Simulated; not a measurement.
# InTe (Fm-3m): supercell folding check in Python

The task is a supercell folding check, for InTe (Fm-3m).

Program: the Python package of the program. Level of theory: DFT LDA, plane waves, PAW. These are calculated values, not measurements.

**1. The structure**

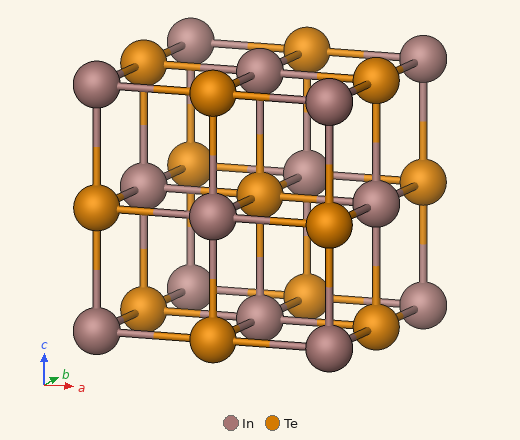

The starting structure, viewed slightly off an axis; indium brown, tellurium orange. The cell is the conventional one. Atoms on cell faces are repeated.

The script holds or builds the structure itself.

**2. The code**

File fold.py:

```python
"""Band folding check for InTe."""

from dataclasses import dataclass
import warnings

import dft as az
from ase import Atoms
from tabulate import tabulate


@dataclass
class Settings:
    filling: str = "Marzari-Vanderbilt"
    functional: str = "LDA"


cfg = Settings()


def main() -> None:
    warnings.simplefilter("ignore", az.DeckWarning)

    atoms = Atoms(
        ["In", "Te"],
        scaled_positions=[
            (0.0, 0.0, 0.0),
            (0.5, 0.5, 0.5),
        ],
        cell=[
            (0.0, 3.08, 3.08),
            (3.08, 0.0, 3.08),
            (3.08, 3.08, 0.0),
        ],
        pbc=True,
    )
    crystal = az.Crystal.from_ase(atoms)

    # the mesh shrinks as the cell grows, so that all cells sample the same points
    mesh = (4, 4, 4)
    rows = []
    for repeats in [(1, 1, 1), (1, 2, 1), (2, 2, 1)]:
        base = (
            crystal.supercell(*repeats).calculation()
            .occupations(cfg.filling)
            .functional(cfg.functional)
            .kpoints(*(k // n for k, n in zip(mesh, repeats)))
        )
        rep = base.run(threads=1, pin="off").report
        n = len(rep["lattice"]["sites"])
        rows.append((repeats, n, rep["free_energy_ev"] / n, rep["fermi_energy_ev"], rep["n_kpoints"], rep["n_symmetry_ops"]))
    print(tabulate(rows, headers=["repeats", "atoms", "F/atom eV", "Fermi level eV", "k-points", "symmetry operations"], floatfmt=".4f", tablefmt="plain"))


if __name__ == "__main__":
    main()
```

**3. What the engine is handed**

The package turns the script's settings into the engine's input (first run):

```yaml
crystal:
  lattice:
    - [0.0, 3.08, 3.08]
    - [3.08, 0.0, 3.08]
    - [3.08, 3.08, 0.0]
  atoms:
    - { symbol: In, position: [0.0, 0.0, 0.0] }
    - { symbol: Te, position: [0.5, 0.5, 0.5] }
kpoints:
  mp_grid:
    grid: [4, 4, 4]
hamiltonian:
  xc: lda
scf:
  occupations:
    method: cold
```

**4. Launch**

On the command line:

```sh
$ python fold.py
```

The program printed:

```text
repeats      atoms    F/atom eV    Fermi level eV    k-points    symmetry operations
(1, 1, 1)        2   -6142.5030            8.8632           8                     48
(1, 2, 1)        4   -6142.5030            8.8632           8                     24
(2, 2, 1)        8   -6142.5030            8.8632           8                     32
```

Wall time 8.3 s (1 thread of Arm Neoverse V1, shared host); peak memory 0.54 GiB.

**5. What changed from run to run**

The engine's inputs for the other runs:

Run 2, against run 1:

```diff
@@ -8,0 +9 @@
+  supercell: [1, 2, 1]
@@ -11 +12 @@
-    grid: [4, 4, 4]
+    grid: [4, 2, 4]
```

Run 3, against run 1:

```diff
@@ -8,0 +9 @@
+  supercell: [2, 2, 1]
@@ -11 +12 @@
-    grid: [4, 4, 4]
+    grid: [2, 2, 4]
```

**6. What the script built**

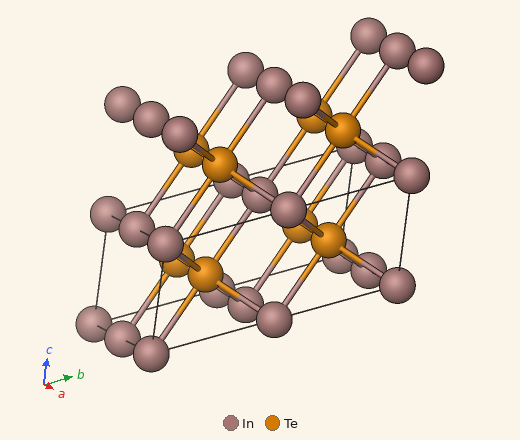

The cell of run 3 as the script built it (8 atoms; indium brown, tellurium orange).

Lines on the test bed's own set-up are left out of the output.

**7. Run by run**

One row for each of the 3 runs:

```csv
run,system,k mesh,energy from run 3 (meV/atom),SCF cycles,CPU time (s)
1,InTe (2 atoms),"[4, 4, 4]",0.00,6,0.53
2,InTe (4 atoms),"[4, 2, 4]",0.00,6,1.5
3,InTe (8 atoms),"[2, 2, 4]",0.00,6,5.3
```

Energies are free energies F = E - TS of the smeared occupations. 

**8. Outcome**

| quantity | value |
| --- | --- |
| runs compared | 3 |
| largest difference per atom | 0.000 meV |

**Reading.** Cells and meshes that sample the same points give the same energy per atom. The dearest, run 3 (InTe (8 atoms)), took some 9.9 times as long as run 1 (InTe (2 atoms)). The mesh is modest for a metal, so energies can be off by several to tens of meV an atom and pressures by half a GPa or more; differences at equal mesh fare better. The count of operations in a supercell holds its pure translations too, and an uneven repeat can lower the point group.
